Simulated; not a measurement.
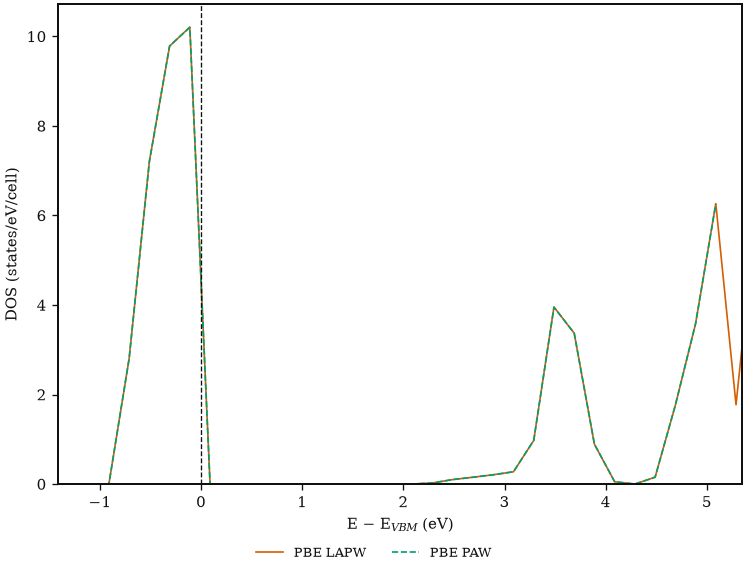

Total densities of states of Rb₂S, space group Fm-3m (No. 225), 3 atoms in the cell, by two methods on the same cell. Each is counted from its own valence-band top.

What changes from one method to the other?

Answer. The gap hardly changes: PBE LAPW gives a gap of 2.11 eV and PBE PAW gives a gap of 2.11 eV.

Settings. PBE LAPW: DFT, PBE, all-electron LAPW, scalar-relativistic, no spin polarisation, 7×7×7 k mesh. PBE PAW: DFT, PBE, PAW with the program's default frozen-core files, scalar-relativistic, no spin polarisation, 7×7×7 k mesh, 420 eV cutoff, Fermi-Dirac smearing of 0.02 eV.

Run times: of two timed runs behind this (inputs of 3 atoms), the shorter took 8.1 s of wall time and the longer 13 s, on one thread (processor not recorded). The program was a development build.
